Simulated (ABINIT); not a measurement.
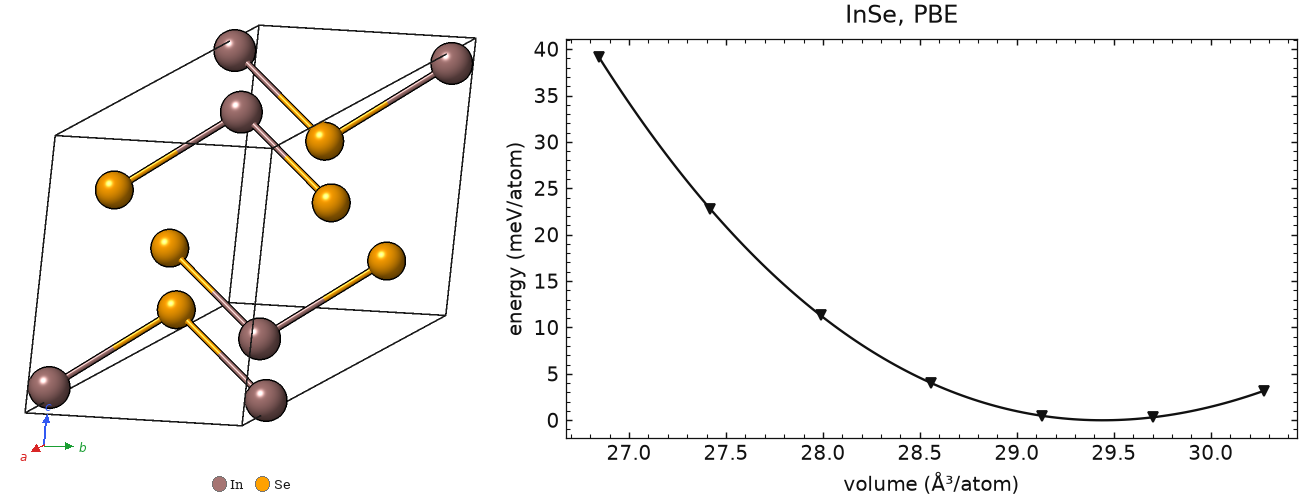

The picture above shows the energy against volume for InSe, space group C2/m (No. 12). The conventional cell is drawn beside the plot.

Starting cell:
```
In Se
1.0
     5.82639   -2.05465    0.00000
     5.82639    2.05465    0.00000
    -1.72323    0.00000    4.77135
In Se
2 2
Direct
  0.88820 0.88820 0.04684
  0.11180 0.11180 0.95316
  0.66093 0.66093 0.66896
  0.33907 0.33907 0.33104
```

Method: plane-wave DFT, no spin polarisation; energies at scaled volumes of the given cell, shape and fractions fixed, counted from the fit's minimum, third-order Birch-Murnaghan fit (ABINIT 10.8.3). Level: PBE.

k mesh 7×7×6; occupations Fermi–Dirac; smearing width 0.05 eV; potentials JTH PAW PBE v2.0; wave cutoff 598.7 eV; program settings ecut fine grid 1197.3 eV.

From this curve and the settings, what does the calculation give for the pressure at the same points?

The pressure falls from 5.24 GPa at volume 26.85 Å³/atom to −1.24 GPa at 30.27 Å³/atom, and changes sign near 29.42 Å³/atom.

```tsv
volume (Å³/atom)	pressure (GPa)
26.85	5.24
27.42	3.83
27.99	2.57
28.56	1.45
29.13	0.45
29.70	-0.44
30.27	-1.24
```

Keep in mind: pressures at fixed basis lie under the slope of the energies; shape and atomic fractions are frozen while scaling, which makes layered, chain and framework solids too stiff.

The PBE equation of state behind this (4 atoms in its input) took 25 min of wall time on 4 MPI ranks of Intel Xeon Platinum 8259CL (Skylake/Cascade Lake). Command: `mpirun --bind-to none -np 4 abinit run.abi > log 2>&1`. The host was shared with other jobs, which can slow a run.
